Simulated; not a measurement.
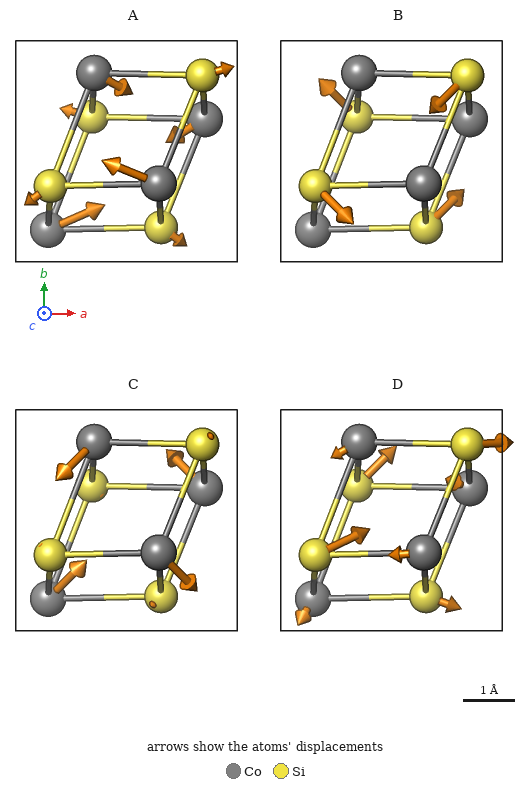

Four optical modes of a crystal of CoSi at the zone centre, in no order (one member of each degenerate set). The orange arrows are the displacements of the atoms (eigenvector over the root of the mass), of arbitrary overall length and sign. A ball-and-stick model of the cell of the calculation, seen along the c axis.

These are results of an electronic-structure code, DFT PBEsol, scalar-relativistic, plane waves, PAW, not measurements. Set-up: plane-wave cutoff 420 eV; k-point mesh 10 × 10 × 10; occupations gaussian; smearing width 0.15 eV; no spin polarisation.

### Rank the modes by frequency, softest first.

C (200 cm⁻¹), A (256 cm⁻¹), D (323 cm⁻¹), B (374 cm⁻¹). C, A: Atoms of one kind move against one another, with no net shift of any sublattice; it stretches short Co–Si bonds (2.30 Å). A, T: The kinetic energy is shared as Co 91 %, Si 9 %. D, T: It stretches the Co–Si bonds (2.40 Å); the kinetic energy is shared as Si 64 %, Co 36 %. B, A: The Co atoms hardly move; atoms of one kind move against one another, with no net shift of their sublattice; it stretches short Co–Si bonds (2.30 Å). The crystal is metallic in this run.

Limits of the set-up: an element that often carries a moment was run without spin polarisation.

The PBEsol phonon run behind this needed 7.4 min (wall time) on 2 threads of Arm Neoverse V2, with a peak memory of 1.7 GiB. Launch command: `dft run input.yaml --threads 2 --pin off --max-ram 5120MiB --backend cpu --events-out ev --progress --plain --runs-dir out`. The host was shared, and the program was a development build.
